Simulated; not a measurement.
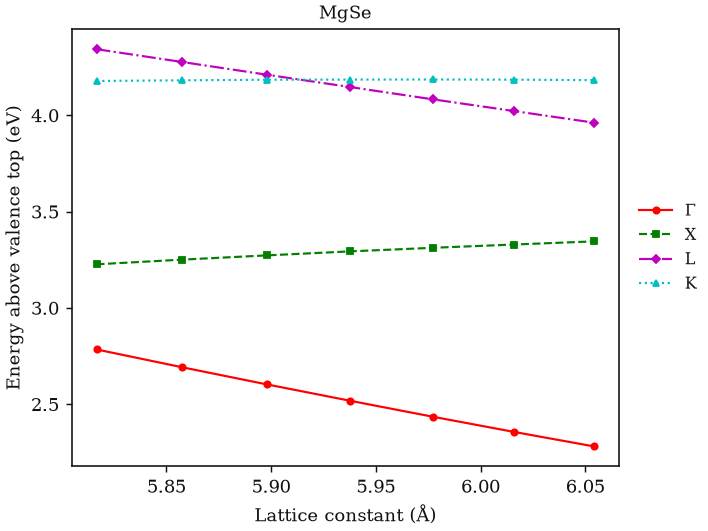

Lowest conduction level at each named k point, counted from the valence-band top at Γ.

System: zincblende MgSe, space group F-43m (No. 216), 2 atoms in the primitive cell. The cell is scaled uniformly. Computed with an electronic-structure code: PBEsol, built-in PAW, no spin polarisation, no spin-orbit coupling, 8×8×8 k mesh, 420 eV cutoff.

Question: How does each level move from a = 5.817 Å to a = 6.054 Å?

Answer: Γ falls by 0.50 eV, X rises by 0.12 eV, L falls by 0.38 eV and K stays within 0.01 eV.

Question: Which of these conduction levels is lowest, and does that change?

Answer: The lowest is the one at Γ, over the whole range, so among these points the gap stays direct.

Question: What are the deformation potentials dE/d ln V?

Answer: Straight lines against ln V have slopes of −4.2 eV at Γ, +1.0 eV at X, −3.2 eV at L and 0.0 eV at K.

The values:
| cell | Γ (eV) | X (eV) | L (eV) | K (eV) | pressure (GPa) |
| --- | --- | --- | --- | --- | --- |
| a = 5.817 Å | 2.78 | 3.23 | 4.34 | 4.18 | 3.3 |
| a = 5.858 Å | 2.69 | 3.25 | 4.28 | 4.18 | 2.1 |
| a = 5.898 Å | 2.60 | 3.27 | 4.21 | 4.18 | 1.0 |
| a = 5.938 Å | 2.52 | 3.29 | 4.15 | 4.19 | 0.0 |
| a = 5.977 Å | 2.43 | 3.31 | 4.08 | 4.19 | −0.9 |
| a = 6.016 Å | 2.36 | 3.33 | 4.02 | 4.18 | −1.7 |
| a = 6.054 Å | 2.28 | 3.35 | 3.96 | 4.18 | −2.5 |

Spin-orbit coupling is left out, which matters for Se. The PAW data sets were made with another functional. LDA, GGA and most meta-GGA functionals understate gaps. The usual form of MgSe is rocksalt.

Wall-clock times with 2 atoms in the input: PBEsol single point (6 runs), 1.2 to 1.6 s each; PBEsol band structure, 4 s. They ran on 2 threads of Intel Xeon at 2.7 GHz. Launch command: `dft run input.yaml --threads 2 --pin off --max-ram 5632MiB --backend cpu --events-out ev --progress --plain --runs-dir out`. The times give a sense of scale, and aren't a controlled comparison. The hosts were shared, so the times are rough. The program was a development build.
